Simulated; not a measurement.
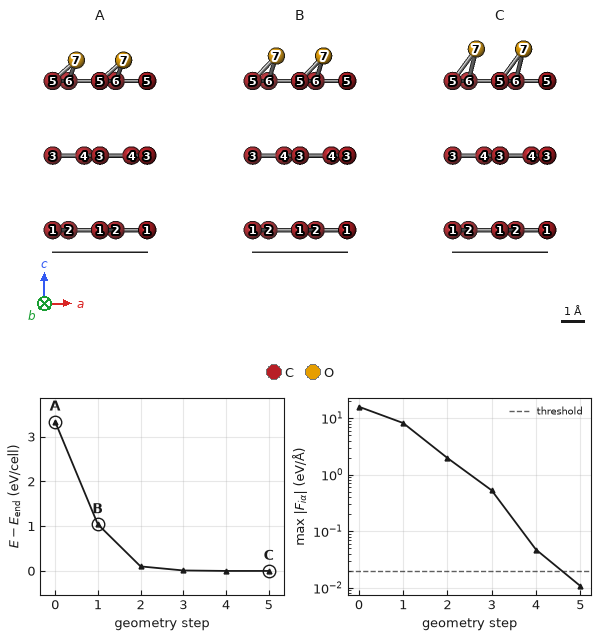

Frames of a constrained relaxation of a slab of composition C₆O (cut from the P6_3/mmc phase), marked on the history of the run. The picture is a ball-and-stick view of the 2 × 3 repeat of the cell, outlined in the plane, without the vacuum, seen along the b axis.

Case: O over the place (2/4, 1/4) of the surface cell, its height relaxed. The slab is the (0 0 1) face of C with O on it. 6 atoms are held fixed.

All numbers below come from DFT PBE+D3(BJ), scalar-relativistic, plane waves, PAW. Set-up: plane-wave cutoff 420 eV; k-point mesh 12 × 12 × 1; occupations gaussian; smearing width 0.1 eV; no spin polarisation; dipole correction; atoms relaxed in a fixed cell; force threshold 0.02 eV/Å; at most 25 steps.

**What happens along the run?**

After 5 geometry steps the energy has fallen by 3.338 eV per cell of the calculation. Largest force component left free by the constraints: 16 eV/Å at the start, 0.011 eV/Å at the end. The atom that moves furthest is O7 (0.50 Å along the normal (+c)). C stays in place. The lattice vectors keep their values. Some distances before and after: C5–O7 1.422 → 1.796 Å, C6–O7 1.590 → 1.932 Å. Bond angles that change, for instance: C6–C5–O7 138.6° → 126.5°, C6–C5–O7 68.0° → 72.7°. From step 0 to 1: O7 moves most (0.19 Å), energy −2.295 eV per cell of the calculation. From step 1 to 5: O7 moves most (0.31 Å), energy −1.043 eV per cell of the calculation.

```json
{"step": "0", "E − E(0), meV/atom": "0.00", "largest force component, eV/Å": "15.8580"}
{"step": "1", "E − E(0), meV/atom": "-327.88", "largest force component, eV/Å": "8.1658"}
{"step": "2", "E − E(0), meV/atom": "-462.27", "largest force component, eV/Å": "1.9701"}
{"step": "3", "E − E(0), meV/atom": "-475.29", "largest force component, eV/Å": "0.5281"}
{"step": "4", "E − E(0), meV/atom": "-476.82", "largest force component, eV/Å": "0.0475"}
{"step": "5", "E − E(0), meV/atom": "-476.83", "largest force component, eV/Å": "0.0108"}
```

Limits of the set-up: the periodic images lie only 2.5 Å apart, so the values are limited by the cell's size.

Time and hardware: the PBE+D3(BJ) relaxation behind this (7 atoms in its input) took 1.8 min of wall time on one thread of AMD EPYC 7R43 (Zen 3), with a peak memory of 0.45 GiB. The command was `dft run input.yaml --threads 1 --pin off --max-ram 2560MiB --backend cpu --events-out ev --progress --plain --runs-dir out`. The host was shared with other jobs. The program was a development build.
